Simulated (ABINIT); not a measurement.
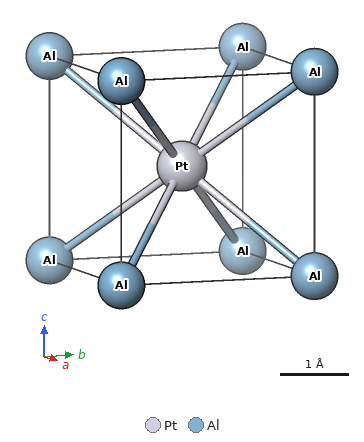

**Figure 1.** The structure as given in the input (ball-and-stick view of the cell of the calculation, seen slightly off an axis).

# Optical-spectrum calculation, with input and output: AlPt (part 1 of 2)

The run: optical-spectrum calculation of AlPt (2 atoms in the cell). Method and program: Kohn-Sham DFT of a periodic cell, LDA, PseudoDojo NC SR LDA v0.4.1 standard, no spin polarisation (ABINIT 10.8.3).

The structure derives from a Materials Project entry.

### The program's output
```
.Version 10.8.3 of ABINIT
 DATASET    1 : space group Pm -3 m (#221); Bravais cP (primitive cubic)
================================================================================
 Values of the parameters that define the memory need for DATASET  1.
     intxc =       0    ionmov =       0      iscf =       7    lmnmax =       8
     lnmax =       8     mgfft =      36  mpssoang =       4    mqgrid =    3001
     natom =       2  nloc_mem =       1    nspden =       1   nspinor =       1
    nsppol =       1      nsym =      48    n1xccc =    2501    ntypat =       2
    occopt =       3   xclevel =       1
       mpw =        2302          nfft =       46656          nkpt =         120
================================================================================
================================================================================

 DATASET    2 : space group Pm -3 m (#221); Bravais cP (primitive cubic)
================================================================================
 Values of the parameters that define the memory need for DATASET  2.
     intxc =       0    ionmov =       0      iscf =      -3    lmnmax =       8
     lnmax =       8     mgfft =      36  mpssoang =       4    mqgrid =    3001
     natom =       2  nloc_mem =       1    nspden =       1   nspinor =       1
    nsppol =       1      nsym =      48    n1xccc =    2501    ntypat =       2
    occopt =       3   xclevel =       1
       mpw =        2302          nfft =       46656          nkpt =         120
================================================================================
================================================================================

 DATASET    3 : space group Pm -3 m (#221); Bravais cP (primitive cubic)
================================================================================
 Values of the parameters that define the memory need for DATASET  3.
     intxc =       0    ionmov =       0      iscf =       7    lmnmax =       8
     lnmax =       8     mgfft =      36  mpssoang =       4    mqgrid =    3001
     natom =       2  nloc_mem =       1    nspden =       1   nspinor =       1
    nsppol =       1      nsym =      48    n1xccc =    2501    ntypat =       2
    occopt =       3   xclevel =       1
       mpw =        2302          nfft =       46656          nkpt =         120
================================================================================
================================================================================

--------------------------------------------------------------------------------
------------- Echo of variables that govern the present computation ------------
--------------------------------------------------------------------------------
 -outvars: echo values of preprocessed input variables --------
            acell      5.7357043530E+00  5.7357043530E+00  5.7357043530E+00 Bohr
              amu      1.95080000E+02  2.69815390E+01
          chkprim           0
      chksymtnons           0
             ecut      4.00000000E+01 Hartree
           ecutsm      5.00000000E-01 Hartree
           getden1          0
           getden2          1
           getden3          0
           getwfk1          0
           getwfk2          0
           getwfk3          2
             iscf1          7
             iscf2         -3
             iscf3          7
              ixc           7
           jdtset        1    2    3
                       outvar_i_n : Printing only first  50 k-points.
         kptrlatt       16    0    0      0   16    0      0    0   16
          kptrlen      9.17712696E+01
            natom           2
            nband1         15
            nband2         22
            nband3         18
           nbdbuf1          0
           nbdbuf2          4
           nbdbuf3          0
           ndtset           3
            ngfft          36      36      36
             nkpt         120
            nstep1         80
            nstep2        120
            nstep3         80
             nsym          48
           ntypat           2
                       prtocc : prtvol=0, do not print more k-points.
                       prtocc : prtvol=0, do not print more k-points.
                       prtocc : prtvol=0, do not print more k-points.
           occopt           3
        optdriver1          0
        optdriver2          0
        optdriver3          8
           prtden1          1
           prtden2          0
           prtden3          1
        prtebands           0
           prteig           0
           prtevk1          0
           prtevk2          0
           prtevk3          1
            prtwf1          0
            prtwf2          1
            prtwf3          1
           shiftk      5.00000000E-01  5.00000000E-01  5.00000000E-01
          spgroup         221
           tolsym      1.00000000E-06
           tolvrs1     1.00000000E-12
           tolvrs2     0.00000000E+00
           tolvrs3     0.00000000E+00
           tolwfr1     0.00000000E+00
           tolwfr2     1.00000000E-12
           tolwfr3     0.00000000E+00
           tsmear      4.99791000E-03 Hartree
            typat      1  2
         wfk_task1          0
         wfk_task2          0
         wfk_task3          7
                       outvars : Printing only first  50 k-points.
           xangst      1.5176020150E+00  1.5176020150E+00  1.5176020150E+00
                       0.0000000000E+00  0.0000000000E+00  0.0000000000E+00
            xcart      2.8678521765E+00  2.8678521765E+00  2.8678521765E+00
                       0.0000000000E+00  0.0000000000E+00  0.0000000000E+00
             xred      5.0000000000E-01  5.0000000000E-01  5.0000000000E-01
                       0.0000000000E+00  0.0000000000E+00  0.0000000000E+00
            znucl       78.00000   13.00000

================================================================================

 chkinp: Checking input parameters for consistency, jdtset=   1.

 chkinp: Checking input parameters for consistency, jdtset=   2.

 chkinp: Checking input parameters for consistency, jdtset=   3.

================================================================================
== DATASET  1 ==================================================================

--- !DatasetInfo
iteration_state: {dtset: 1, }
dimensions: {natom: 2, nkpt: 120, mband: 15, nsppol: 1, nspinor: 1, nspden: 1, mpw: 2302, }
cutoff_energies: {ecut:  40.0, pawecutdg:  -1.0, }
electrons: {nelect:   2.10000000E+01, charge:   0.00000000E+00, occopt:   3.00000000E+00, tsmear:   4.99791000E-03, }
meta: {optdriver: 0, ionmov: 0, optcell: 0, iscf: 7, paral_kgb: 0, }
...

 Exchange-correlation functional for the present dataset will be:
  LDA: Perdew-Wang 92 LSD fit to Ceperley-Alder data - ixc=7
  J.P.Perdew and Y.Wang, PRB 45, 13244 (1992)

 Real(R)+Recip(G) space primitive vectors, cartesian coordinates (Bohr,Bohr^-1):
 R(1)=  5.7357044  0.0000000  0.0000000  G(1)=  0.1743465  0.0000000  0.0000000
 R(2)=  0.0000000  5.7357044  0.0000000  G(2)=  0.0000000  0.1743465  0.0000000
 R(3)=  0.0000000  0.0000000  5.7357044  G(3)=  0.0000000  0.0000000  0.1743465
 Unit cell volume ucvol=  1.8869495E+02 bohr^3
 Angles (23,13,12)=  9.00000000E+01  9.00000000E+01  9.00000000E+01 degrees

 getcut: wavevector=  0.0000  0.0000  0.0000  ngfft=  36  36  36
         ecut(hartree)=     40.000   => boxcut(ratio)=   2.20455

 getcut : COMMENT -
  Note that boxcut > 2.2 ; recall that boxcut=Gcut(box)/Gcut(sphere) = 2
  is sufficient for exact treatment of convolution.
  Such a large boxcut is a waste : you could raise ecut
  e.g. ecut=   48.600557 Hartrees makes boxcut=2

--- Pseudopotential description ------------------------------------------------
- pspini: atom type   1  psp file is ./Pt.upf
  78.00000  18.00000  180309                  znucl, zion, pspdat
12 -1012 3 -1 1340                            pspcod,pspxc,lmax,lloc,mmax
     nproj     2     2     2     2

- pspini: atom type   2  psp file is ./Al.upf
  13.00000   3.00000  180309                  znucl, zion, pspdat
12 -1012 2 -1 1854                            pspcod,pspxc,lmax,lloc,mmax
     nproj     2     2     2     0

   5.69248616E+02                                ecore*ucvol(ha*bohr**3)
--------------------------------------------------------------------------------

================================================================================

--- !BeginCycle
iteration_state: {dtset: 1, }
solver: {iscf: 7, nstep: 80, nline: 4, wfoptalg: 0, }
tolerances: {tolvrs: 1.00E-12, }
...

     iter   Etot(hartree)      deltaE(h)  residm     vres2
 ETOT  1  -132.97382512569    -1.330E+02 3.005E-01 1.969E+02
 ETOT  2  -133.05337016467    -7.955E-02 3.686E-02 3.543E+02
 ETOT  3  -133.12108406165    -6.771E-02 1.136E-02 1.922E+00
 ETOT  4  -133.12137954041    -2.955E-04 9.760E-03 2.759E-02
 ETOT  5  -133.12138392323    -4.383E-06 6.915E-03 2.862E-03
 ETOT  6  -133.12138441868    -4.954E-07 5.299E-03 4.896E-06
 ETOT  7  -133.12138441948    -8.009E-10 2.028E-03 7.216E-08
 ETOT  8  -133.12138441949    -1.015E-11 4.357E-03 5.843E-11
 ETOT  9  -133.12138441949     2.103E-12 9.170E-04 1.999E-12
 ETOT 10  -133.12138441949    -2.672E-12 1.890E-03 1.244E-14

 At SCF step   10       vres2   =  1.24E-14 < tolvrs=  1.00E-12 =>converged.

 Cartesian components of stress tensor (hartree/bohr^3)
  sigma(1 1)= -8.91371960E-06  sigma(3 2)=  0.00000000E+00
  sigma(2 2)= -8.91371960E-06  sigma(3 1)=  0.00000000E+00
  sigma(3 3)= -8.91371960E-06  sigma(2 1)=  0.00000000E+00

--- !ResultsGS
iteration_state: {dtset: 1, }
comment   : Summary of ground state results
lattice_vectors:
- [  5.7357044,   0.0000000,   0.0000000, ]
- [  0.0000000,   5.7357044,   0.0000000, ]
- [  0.0000000,   0.0000000,   5.7357044, ]
lattice_lengths: [   5.73570,    5.73570,    5.73570, ]
lattice_angles: [ 90.000,  90.000,  90.000, ] # degrees, (23, 13, 12)
lattice_volume:   1.8869495E+02
convergence: {deltae: -2.672E-12, res2:  1.244E-14, residm:  1.890E-03, diffor: null, }
etotal    :  -1.33121384E+02
entropy   :   0.00000000E+00
fermie    :   5.15446490E-01
cartesian_stress_tensor: # hartree/bohr^3
- [ -8.91371960E-06,   0.00000000E+00,   0.00000000E+00, ]
- [  0.00000000E+00,  -8.91371960E-06,   0.00000000E+00, ]
- [  0.00000000E+00,   0.00000000E+00,  -8.91371960E-06, ]
pressure_GPa:   2.6225E-01
xred      :
- [  5.0000E-01,   5.0000E-01,   5.0000E-01, Pt]
- [  0.0000E+00,   0.0000E+00,   0.0000E+00, Al]
cartesian_forces: # hartree/bohr
- [ -0.00000000E+00,  -0.00000000E+00,  -0.00000000E+00, ]
- [ -0.00000000E+00,  -0.00000000E+00,  -0.00000000E+00, ]
force_length_stats: {min:   0.00000000E+00, max:   0.00000000E+00, mean:   0.00000000E+00, }
...

 Integrated electronic density in atomic spheres:
 ------------------------------------------------
 Atom  Sphere_radius  Integrated_density
    1        2.00000         14.58290796
    2        2.00000          0.93072557
================================================================================

 ----iterations are completed or convergence reached----

 Mean square residual over all n,k,spin=   29.519E-07; max=  18.899E-04
 reduced coordinates (array xred) for    2 atoms
       0.500000000000      0.500000000000      0.500000000000
       0.000000000000      0.000000000000      0.000000000000
 rms dE/dt=  0.0000E+00; max dE/dt=  0.0000E+00; dE/dt below (all hartree)
    1       0.000000000000      0.000000000000      0.000000000000
    2       0.000000000000      0.000000000000      0.000000000000

 cartesian coordinates (angstrom) at end:
    1      1.51760201500000     1.51760201500000     1.51760201500000
    2      0.00000000000000     0.00000000000000     0.00000000000000
```
